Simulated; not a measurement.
PbS

Input

```
crystal:
  lattice:
    - [4.0896976867, 0.0, 0.0]
    - [-2.0448488433, 3.5417820905, 0.0]
    - [0.0, 0.0, 3.788167]
  atoms:
    - { symbol: Pb, position: [0.0251358375, 0.0345052284, -0.0213216577] }
    - { symbol: S, position: [0.66666667, 0.33333333, 0.5] }
basis:
  ecutwfc: 420
kpoints:
  mp_grid: { grid: [12, 12, 10] }
hamiltonian:
  xc: pbesol
scf:
  occupations: { method: gaussian, width: 0.1 }
output:
  forces: true
  stress: true
  eigenvalues: true
  write_density: true
  write_potential: true
  elf: true
  volumetric_format: npy
```

Launched as:

```sh
dft run input.yaml --threads 1 --pin off --max-ram 1331MiB --backend cpu --events-out ev --progress --plain --runs-dir out
```

Below, planes, directions and counts refer to the conventional cell (a = 3.79 Å, b = 4.09 Å, c = 4.09 Å, α = 120.00°, β = 90.00°, γ = 90.00°).

Space group P1; a structure from a database of computed crystals, not necessarily the ambient phase; changed on purpose from its base cell (one atom moved); computed pressure about −3 GPa in this cell.

All numbers below come from DFT PBEsol, scalar-relativistic, plane waves, PAW.

Q: What can the converged valence pseudo-density and electron localisation function tell about the bonding?

A: Pb–S (2.95 Å): ρ is about 0.23 e/Å³ halfway; the ELF peaks at about 0.85 in the valence shell of S, 0.8 Å from its nucleus, and drops to about 0.25 between the two atoms.
Pb–S (3.06 Å): ρ at the midpoint is about 0.19 e/Å³; the ELF peaks at about 0.85 in the valence shell of S, 0.8 Å from its nucleus, and drops to about 0.20 between the two atoms.

Q: Metal or insulator at this level of theory?

A: It has no gap at the Fermi level in this calculation.

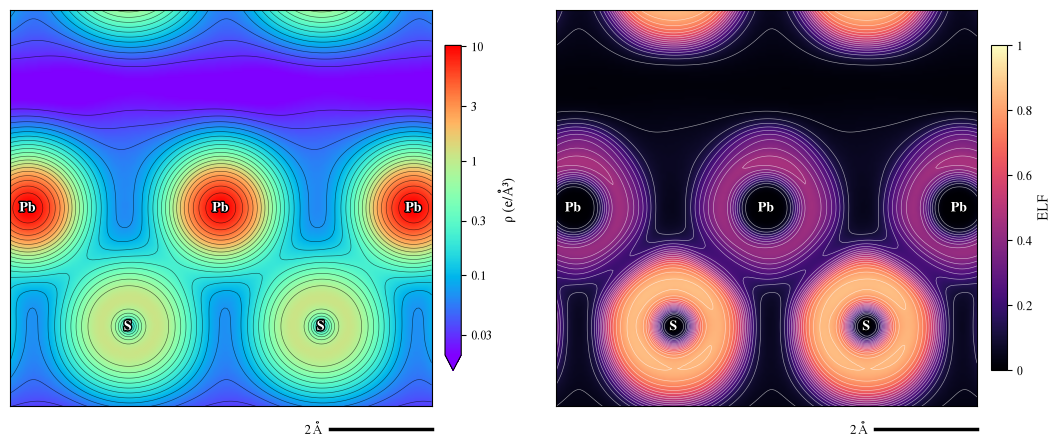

Computed valence pseudo-density and electron localisation function on the (011) plane of the conventional cell, in this order. 

The density is the valence pseudo-density of a PAW calculation; it isn't the true density close to the nuclei.

Run time: the PBEsol single point behind this (2 atoms in its input) took 2.1 min of wall time on one thread (processor not recorded). The program was a development build.
